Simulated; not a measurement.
**TaCo3: density, localisation and related maps**

The calculation's input:

```
crystal:
  lattice:
    - [3.8112906708, 0.0, 0.0]
    - [0.0, 3.8112906708, 0.0]
    - [0.0, 0.0, 3.8112906708]
  atoms:
    - { symbol: Ta, position: [0.0, 0.0, 0.0] }
    - { symbol: Co, position: [0.0, 0.5, 0.5], spin: 2.0 }
    - { symbol: Co, position: [0.5, 0.0, 0.5], spin: 2.0 }
    - { symbol: Co, position: [0.5, 0.5, 0.0], spin: 2.0 }
magnetization:
  spin_polarized: true
kpoints:
  mp_grid: { grid: [9, 9, 9] }
scf:
  occupations: { method: fermi_dirac, width: 0.08 }
  lower_state_search: "off"
hamiltonian:
  xc: lda
  pseudopotentials: { kind: paw }
output:
  forces: true
  stress: true
  eigenvalues: true
  populations: true
  write_density: true
  write_potential: true
  elf: true
  volumetric_format: npy
```

Command:

```sh
dft run input.yaml --threads 2 --pin off --max-ram 6144MiB --backend cpu --events-out ev --progress --plain --runs-dir out
```

Below, planes, directions and counts refer to the conventional cell (a = 3.81 Å, b = 3.81 Å, c = 3.81 Å, α = 90.00°, β = 90.00°, γ = 90.00°).

Space group Pm-3m; computed pressure about −37 GPa in this cell; spin-polarised.

Theory: DFT, LDA, PAW with the program's default frozen-core files, scalar-relativistic.

Core electrons are frozen (PAW), and the valence fields are smoothed inside the atomic spheres.

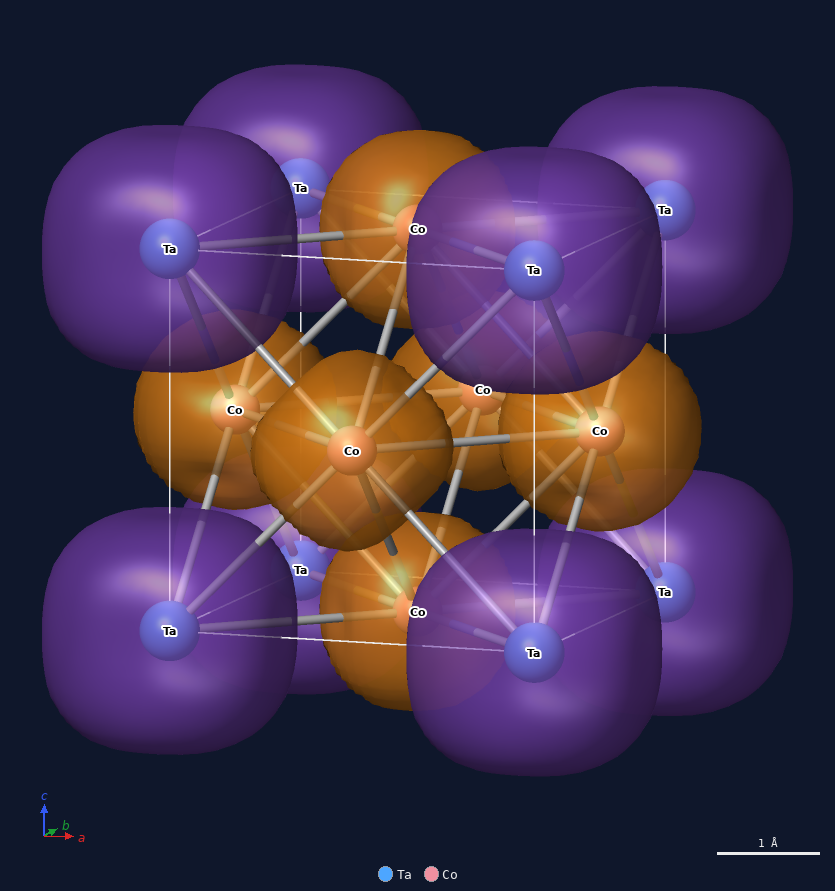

Figure 1. Isosurfaces of the spin density at +0.015 (orange) and −0.015 e/Å³ (purple), seen slightly off an axis. Sticks mark near contacts.

Q: Describe the spin distribution.

A: The spin density sits on Co: +0.7 μB (×3) in one cell of 4 atoms, with smaller moments on Ta (up to −0.21 μB): parallel moments on the main sites in this solution. The cell of the calculation (4 atoms) carries 1.7 μB of net spin moment.

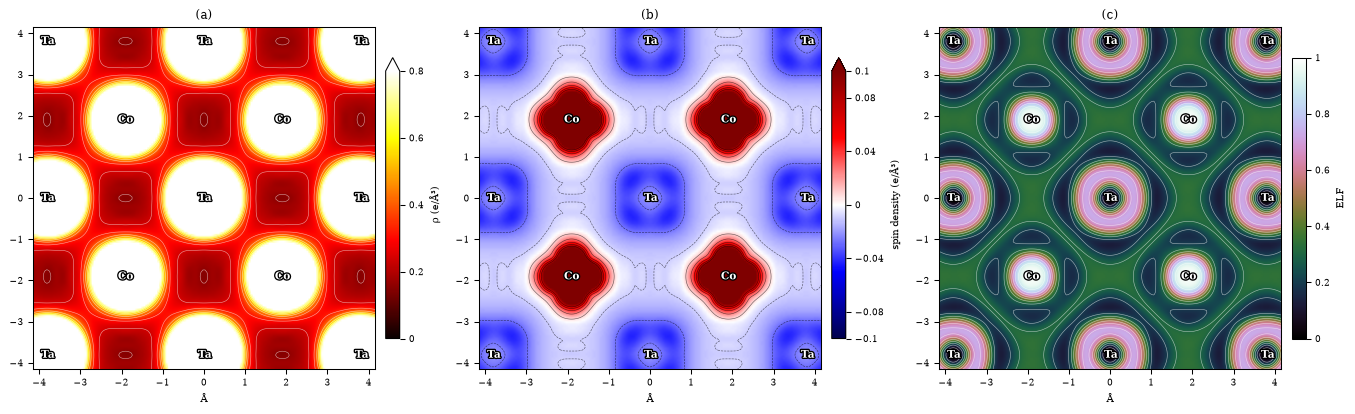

Figure 2. (a) valence charge density (pseudo); (b) spin density (up minus down); (c) electron localisation function on the (010) plane of the conventional cell.

Q: Read the bonding off the picture.

A:
- Atoms in the plane: Ta and Co.
- Ta–Co (2.69 Å): ρ is about 0.31 e/Å³ halfway; the ELF is about 0.30 at the midpoint; no shared electron pair shows on this line.
- Between the atoms the lowest density in this plane is 0.15 e/Å³.
- The features right at Ta and Co lie inside the PAW spheres, where the map follows smoothed inner orbitals and isn't to be read closely.

Q: Metal or insulator at this level of theory?

A: It has no gap at the Fermi level in this calculation.

Time and hardware: the run behind this (4 atoms in its input) took 10 s of wall time on 2 threads of Arm Neoverse V2, with a peak memory of 0.41 GiB. The host was shared, and the program was a development build.
